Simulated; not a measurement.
A periodic structure is given below.

```
Si Ti
1.0
     3.51705    0.00000    0.00000
     0.00000    3.55562    0.00000
     0.00000    0.00000   28.38289
Si Ti
8 4
Direct
  0.00000 0.25000 0.30195
  0.50000 0.75000 0.30222
  0.00000 0.75000 0.39145
  0.00000 0.25000 0.44787
  0.50000 0.25000 0.53757
  0.00000 0.75000 0.53808
  0.50000 0.75000 0.63062
  0.50000 0.25000 0.69285
  0.50000 0.25000 0.37146
  0.50000 0.75000 0.46786
  0.00000 0.25000 0.60686
  0.00000 0.75000 0.69805
```

> Interpret the file: composition, symmetry and coordination.

Formula: TiSi₂. Counting shared atoms by their share gives 4 Ti, 8 Si, or 12 atoms. Neighbours within bonding distance: Ti 6 to 10 (mean 9.0) and Si 6 to 8 (mean 7.5). Some metal-metal contacts may not be counted. The contacts within bonding distance build TiSi2 layers parallel to (001).

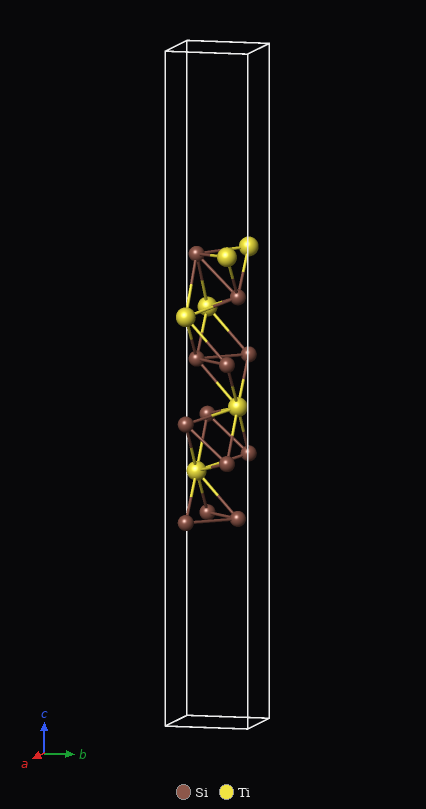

An orthographic ball-and-stick view of the structure, slightly off an axis. The lines enclose the simulation cell; boundary atoms appear with their images. Colours: titanium yellow, silicon brown.

The model was built from a structure based on an entry of the Materials Project, from which, or from its relaxed cell, a slab was cut. The atoms were relaxed in a fixed cell with DFT PBEsol, scalar-relativistic, plane waves, PAW, but for six held in place.

Some atoms or directions were held in place while the rest relaxed, and force components of up to 0.9 eV/Å remain.

Timing: a run of the PBEsol relaxation behind this (12 atoms in its input) took 4.1 min (wall time) on one thread of Intel Xeon Platinum 8375C (Ice Lake), with a peak memory of 0.75 GiB. Launch command: `dft run input.yaml --threads 1 --pin off --max-ram 2560MiB --backend cpu --events-out ev --progress --plain --runs-dir out`. The host was shared, and the program was a development build.
